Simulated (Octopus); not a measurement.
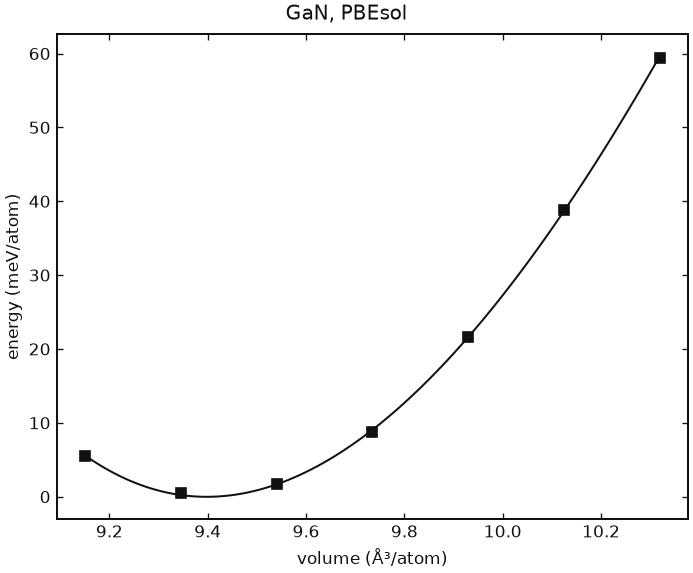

Method: DFT on a real-space grid with pseudopotentials, no spin polarisation; energies at scaled volumes of the given cell, shape and fractions fixed, counted from the fit's minimum, third-order Birch-Murnaghan fit (Octopus 16.4). Level: PBEsol.

- k mesh: 11×11×11
- occupations: Fermi–Dirac
- smearing width: 0.05 eV
- potentials: pseudodojo_pbesol
- program settings: grid points 23,23,23

Cell as given: a = 3.020 Å, b = 3.020 Å, c = 3.020 Å, α = 60.00°, β = 60.00°, γ = 60.00°; 2 atoms.

Figure. Energy against volume for GaN, space group Fm-3m (No. 225).

A third-order Birch–Murnaghan fit gives V0 = 9.40 Å³/atom, B0 = 260 GPa and B′ = 5.6. The energy is 5.50 meV/atom at volume 9.15 Å³/atom and 59.46 meV/atom at 10.32 Å³/atom; the lowest computed point is at volume 9.35 Å³/atom (0.47 meV/atom).

Time and hardware: 8 timed runs behind this (PBEsol equation of state; inputs of 2 atoms) took 3.6 to 27 min of wall time each (median 3.8 min), on one thread of Arm Neoverse V2. The hosts were shared, so the times are rough.
